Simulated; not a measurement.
# Hf₅NbSi₆O₂₄ (cell charge +1, with a compensating background) (cell with a defect): what the fields show

Input file:

```
crystal:
  lattice:
    - [0.0, -6.5820233891, 0.0]
    - [-6.5820233891, 0.0, 0.0]
    - [3.2910116945, 3.2910116945, -8.9492009149]
  atoms:
    - { symbol: Nb, position: [0.3333333333, 0.3333333333, 0.6666666667] }
    - { symbol: Hf, position: [0.9999887148, 0.9999887148, -2.25703e-05] }
    - { symbol: Hf, position: [0.6666779518, 0.6666779518, 0.3333559036] }
    - { symbol: Hf, position: [0.0833333333, 0.5833333333, 0.1666666667] }
    - { symbol: Hf, position: [0.7514806992, 0.2514806992, 0.5029613985] }
    - { symbol: Hf, position: [0.4151859674, 0.9151859674, 0.8303719348] }
    - { symbol: Si, position: [0.5833333333, 0.0833333333, 0.1666666667] }
    - { symbol: Si, position: [0.2497648803, 0.7497648803, 0.4995297607] }
    - { symbol: Si, position: [0.9169017863, 0.4169017863, 0.8338035726] }
    - { symbol: Si, position: [0.4991354659, 0.4991354659, -0.0017290682] }
    - { symbol: Si, position: [0.1675312008, 0.1675312008, 0.3350624016] }
    - { symbol: Si, position: [0.8333333333, 0.8333333333, 0.6666666667] }
    - { symbol: O, position: [0.4118463488, 0.2295667085, 0.4591334169] }
    - { symbol: O, position: [0.0784376441, 0.8940750608, 0.7881501216] }
    - { symbol: O, position: [0.744296628, 0.5597385381, 0.1194770762] }
    - { symbol: O, position: [0.6441989112, 0.9597972285, 0.2883978224] }
    - { symbol: O, position: [0.3103993282, 0.6262708076, 0.6207986564] }
    - { symbol: O, position: [0.9777924177, 0.2930236593, 0.9555848355] }
    - { symbol: O, position: [0.6441989112, 0.3286005939, 0.2883978224] }
    - { symbol: O, position: [0.3103993282, 0.9945278488, 0.6207986564] }
    - { symbol: O, position: [0.9777924177, 0.6625611761, 0.9555848355] }
    - { symbol: O, position: [0.3751804481, 0.5597385381, 0.1194770762] }
    - { symbol: O, position: [0.0472870681, 0.2295667085, 0.4591334169] }
    - { symbol: O, position: [0.7097124775, 0.8940750608, 0.7881501216] }
    - { symbol: O, position: [0.1069281286, 0.2914862186, 0.2138562572] }
    - { symbol: O, position: [0.7725916059, 0.9569541892, 0.5451832118] }
    - { symbol: O, position: [0.4370999582, 0.6193795986, 0.8741999164] }
    - { symbol: O, position: [0.3380660728, 0.0224677555, 0.044935511] }
    - { symbol: O, position: [0.0041054905, 0.6888742489, 0.3777484979] }
    - { symbol: O, position: [0.6721388178, 0.3562673385, 0.712534677] }
    - { symbol: O, position: [0.7068694382, 0.0224677555, 0.044935511] }
    - { symbol: O, position: [0.3736430073, 0.6888742489, 0.3777484979] }
    - { symbol: O, position: [0.0403958591, 0.3562673385, 0.712534677] }
    - { symbol: O, position: [0.4370999582, 0.2548203178, 0.8741999164] }
    - { symbol: O, position: [0.1069281286, 0.9223700386, 0.2138562572] }
    - { symbol: O, position: [0.7725916059, 0.5882290226, 0.5451832118] }
  host:
    lattice:
      - [-3.2910116945, 3.2910116945, 2.9830669716]
      - [3.2910116945, -3.2910116945, 2.9830669716]
      - [3.2910116945, 3.2910116945, -2.9830669716]
    atoms:
      - { symbol: Hf, position: [0.0, 0.0, 0.0] }
      - { symbol: Hf, position: [0.75, 0.25, 0.5] }
      - { symbol: Si, position: [0.25, 0.75, 0.5] }
      - { symbol: Si, position: [0.5, 0.5, 0.0] }
      - { symbol: O, position: [0.133333403, 0.3181250468, 0.8152083562] }
      - { symbol: O, position: [0.0681250468, 0.7529166906, 0.6847916438] }
      - { symbol: O, position: [0.0681250468, 0.383333403, 0.3152083562] }
      - { symbol: O, position: [0.5029166906, 0.3181250468, 0.1847916438] }
      - { symbol: O, position: [0.6818749532, 0.4970833094, 0.8152083562] }
      - { symbol: O, position: [0.616666597, 0.9318749532, 0.6847916438] }
      - { symbol: O, position: [0.2470833094, 0.9318749532, 0.3152083562] }
      - { symbol: O, position: [0.6818749532, 0.866666597, 0.1847916438] }
total_charge: 1
basis:
  ecutwfc: 420
  xc_grid: 2
kpoints:
  mp_grid: { grid: [2, 2, 2], shift: [0.0, 0.0, 0.0] }
hamiltonian:
  xc: pbesol
scf:
  occupations: { method: gaussian, width: 0.02 }
output:
  forces: true
  stress: false
  eigenvalues: true
  charged_corrections:
    defect_position: [0.33333333, 0.33333333, 0.66666667]
    epsilon: [[12.0171, 0.0, 0.0], [0.0, 12.0171, 0.0], [0.0, 0.0, 11.9651]]
  write_density: true
  write_potential: true
  elf: true
  volumetric_format: npy
relax:
  adjacent_minimum: "off"
  f_tol: 0.03
  max_steps: 40
```

Run with:

```sh
dft run input.yaml --threads 8 --pin off --max-ram 16384MiB --backend cpu --events-out ev --progress --plain --runs-dir out
```

The fields are those of the run's last geometry, not of the input's.

Method: DFT PBEsol, scalar-relativistic, plane waves, PAW.

The density is the valence pseudo-density of a PAW calculation; it isn't the true density close to the nuclei.

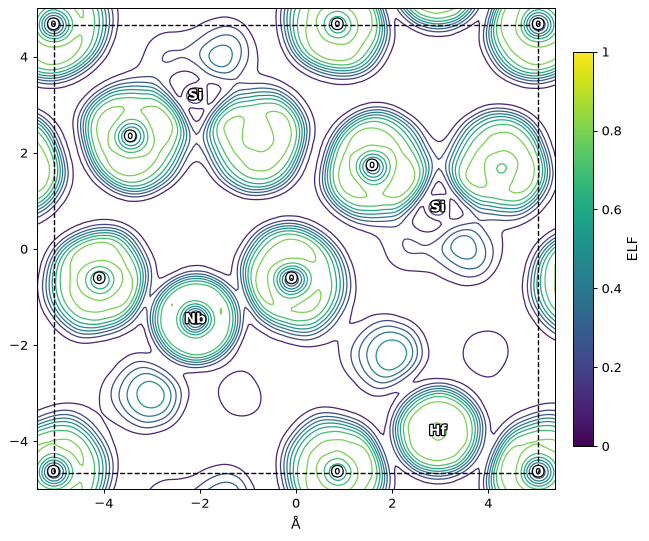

Figure 1. Electron localisation function on the (110) plane of the calculation cell.

**What does the map show?**

- Atoms in the plane: Nb, Hf, Si and O.
- Atoms just off the plane (O, 0.4 Å away) can leave unmarked features too.
- Si–O (1.63 Å): the ELF peaks at about 0.85 between the atoms (a shared but strongly polarised pair).
- Nb–O (2.17 Å): the ELF peaks at about 0.85 in the valence shell of O, 0.7 Å from its nucleus, and drops to about 0.20 between the two atoms: no localised pair shows between them.
- Hf–O (2.26 Å): the ELF peaks at about 0.85 in the valence shell of O, 0.7 Å from its nucleus, and drops to about 0.15 between the two atoms: no localised pair shows between them.
- The features right at Nb and Hf lie inside the PAW spheres, where the map follows smoothed inner orbitals and isn't to be read closely.

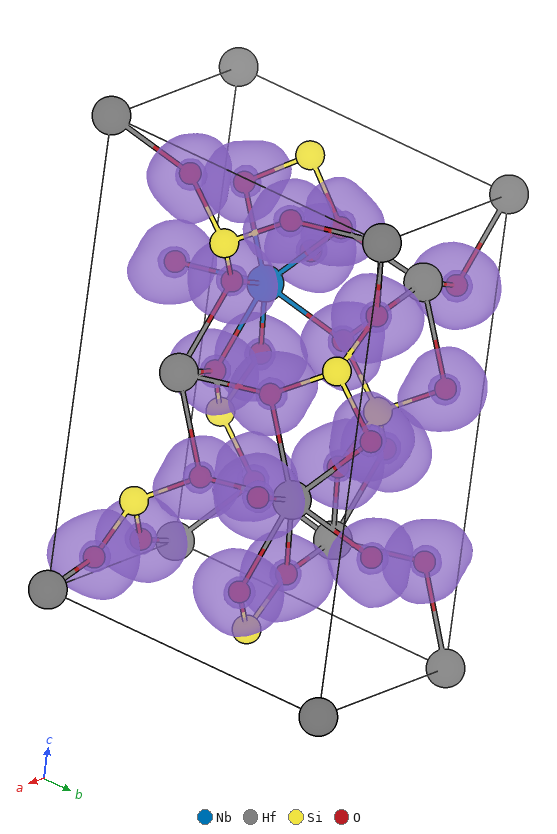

Figure 2. Isosurface of the electron localisation function at 0.65 (purple), seen slightly off an axis. Core shells and regions of very low density are left out. Sticks mark near contacts.

**Describe the localisation domains.**

The ELF exceeds this value in 24 regions on O in which the atom's valence shell and bonds are merged, counted in one cell of 36 atoms. Any copies at cell faces, edges or corners count once. Along the contacts the grid gives the following. Si–O (1.62 Å): the ELF peaks at about 0.85 between the atoms, as expected for a short, strongly polar bond. Nb–O (2.08 Å): the ELF peaks at about 0.85 in the valence shell of O, 0.6 Å from its nucleus, and drops to about 0.20 between the two atoms (no shared electron pair shows on this line).

**Does the calculation make it a metal, or give it a gap?**

It is gapped, with a Kohn–Sham gap of 2.8 eV at the computed k-points, an upper bound to the gap of this method.

The PBEsol relaxation behind this (36 atoms in its input) took 23 s of wall time on 8 threads of Arm Neoverse V1, with a peak memory of 1.6 GiB. The machine was shared with other jobs. The program was a development build.
